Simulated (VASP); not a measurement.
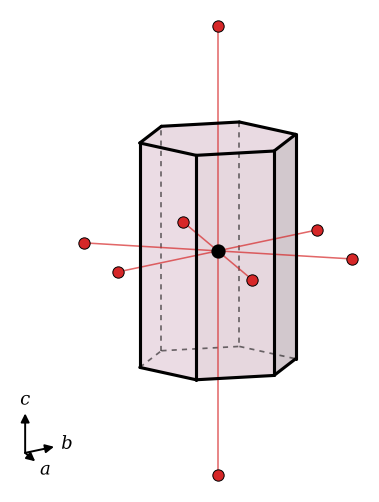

For GaP, coordinates from a relaxation with VASP Kohn-Sham DFT of a periodic cell, SCAN, VASP PAW PBE potentials, recommended (VASP 6.6.1): the Wigner–Seitz cell of the crystal's lattice, with lines to the lattice points that define its faces. All values are computed from the atomic coordinates in the standard setting (tolerance 0.002 Å).

a = 3.843 Å, b = 3.843 Å, c = 6.338 Å, α = 90.00°, β = 90.00°, γ = 120.00°; lattice centring P.

> What is the cell's combinatorial type?

A hexagonal prism: 8 faces (6 with 4 edges, 2 with 6 edges), 18 edges, 12 vertices. Its volume is that of the primitive cell, 81.0 Å³.

> Which lattice vectors do the faces bisect?

```csv
example,length (Å),faces,edges of each,area (Å²)
a + b,3.84,6,4,14.1
c,6.34,2,6,12.8
```

The SCAN cell relaxation behind this (4 atoms in its input) took 17 min of wall time on one MPI rank of AMD EPYC 7R43 (Zen 3). Command: `mpirun -np 1 vasp_std > vasp.out`. The host was shared, so the time is rough.
